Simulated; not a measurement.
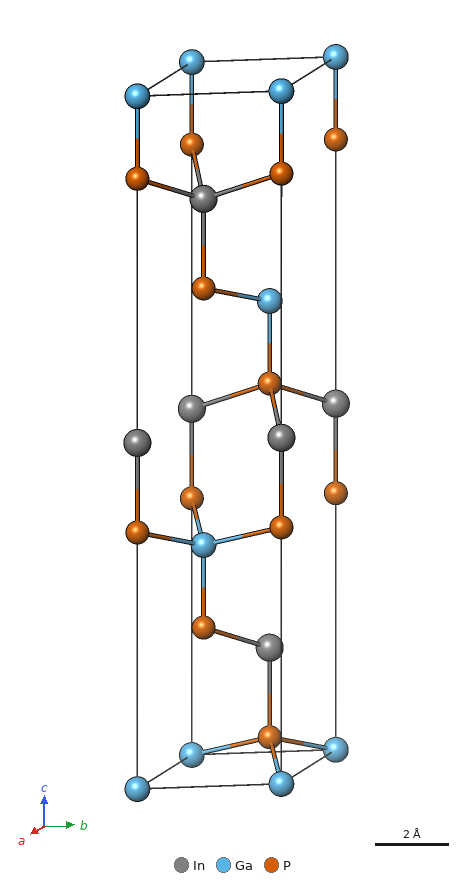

A ball-and-stick rendering, viewed slightly off an axis. The conventional unit cell is drawn as a box. Cell: a = 4.01 Å, b = 4.01 Å, c = 19.76 Å, α = 90.00°, β = 90.00°, γ = 120.00°.

The model was built from a structure listed in the Materials Project. Earlier steps of the study may have refined or changed the cell and positions. A calculation with the program used it as input.

Notes on the structure:

The stoichiometry is InGaP₂. Space group R3m (No. 160), lattice rhombohedral (trigonal R). Counting shared atoms by their share gives 3 In, 3 Ga, 6 P, or 12 atoms. Each In atom has four P in a tetrahedral arrangement at about 2.5 to 2.6 Å around it. Each Ga is bonded to four P in a tetrahedral arrangement at about 2.4 Å. P takes two kinds of site: 3a with three In and one Ga in a distorted tetrahedral arrangement (about 2.5 Å to In, 2.4 Å to Ga); 3a with three Ga and one In in a tetrahedral arrangement (about 2.4 Å to Ga, 2.6 Å to In). The bonds build a three-dimensional framework.

Level of theory and settings: unnamed code, DFT r2SCAN, scalar-relativistic, plane waves, PAW, plane-wave cutoff 500 eV, k-points about 0.15 Å⁻¹ apart, Gaussian smearing of 0.02 eV, no spin polarisation.

Does it come out as a metal, or with a gap?

A semiconductor at this level, with a gap of 1.08 eV, direct.

State the Bader charges by element.

In +0.95 e; Ga +0.92 e; P -0.96 to -0.91 e.

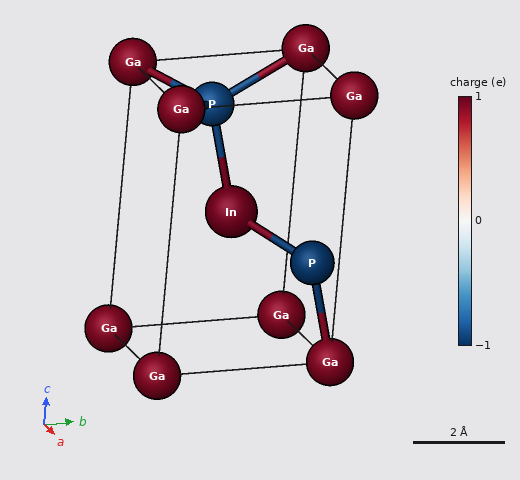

The atoms coloured by those charges. The run's cell of 4 atoms is drawn in a reduced setting, so axes and origin can differ from the first picture.

Does this geometry sit at a stationary point of the energy?

Yes. All forces vanish to within 0.01 eV/Å. The pressure is 0.0 GPa, close to zero.

Cost: a run of the r2SCAN single point behind this (4 atoms in its input) took 8.2 min on one thread of Intel Xeon Platinum 8259CL (Skylake/Cascade Lake), with a peak memory of 1.4 GiB. Command: `dft run input.yaml --threads 1 --pin off --max-ram 2560MiB --backend cpu --events-out ev --progress --plain --runs-dir out`. The host was shared, and the program was a development build.
